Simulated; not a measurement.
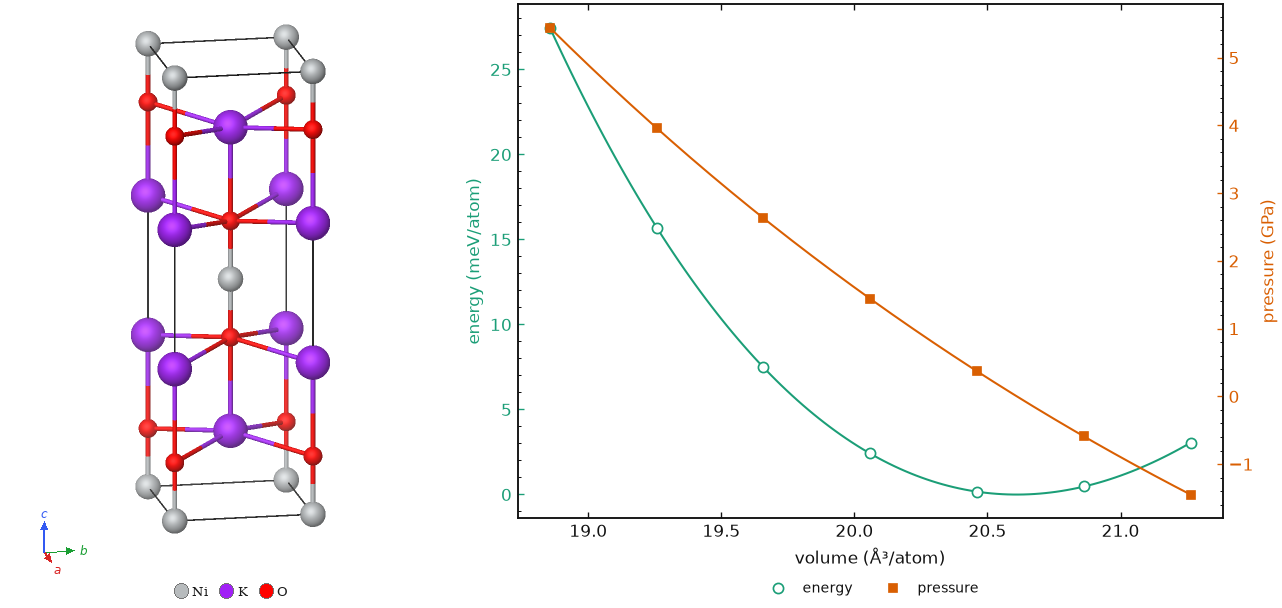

The plot gives the computed energy and pressure against volume for K₂NiO₂, space group I4/mmm (No. 139). The conventional cell is drawn beside the plot.

Cell as given: a = 7.001 Å, b = 7.001 Å, c = 7.001 Å, α = 147.21°, β = 147.21°, γ = 47.06°; 5 atoms.

Computed with an electronic-structure code: plane-wave DFT, collinear spins; energies at scaled volumes of the given cell, shape and fractions fixed, counted from the fit's minimum, third-order Birch-Murnaghan fit. Level: PBE, collinear spin.

k mesh 9×9×9; occupations Fermi–Dirac; smearing width 0.05 eV; potentials built-in PAW; wave cutoff 420 eV; density cutoff 1680 eV.

**Give the fitted equation-of-state parameters.**

A third-order Birch–Murnaghan fit gives V0 = 20.61 Å³/atom, B0 = 50 GPa and B′ = 4.5.

**How does the pressure vary with volume?**

It falls from 5.44 GPa at volume 18.86 Å³/atom to −1.45 GPa at 21.26 Å³/atom, and changes sign near 20.62 Å³/atom.

Note: the atomic fractions, and in a volume scan the shape, are frozen while scaling, which makes layered, chain and framework solids too stiff.

Cost: the PBE equation of state behind this (5 atoms in its input) took 2.4 min of wall time on 2 threads of Intel Xeon at 2.7 GHz. The host was shared with other jobs. The program was a development build.
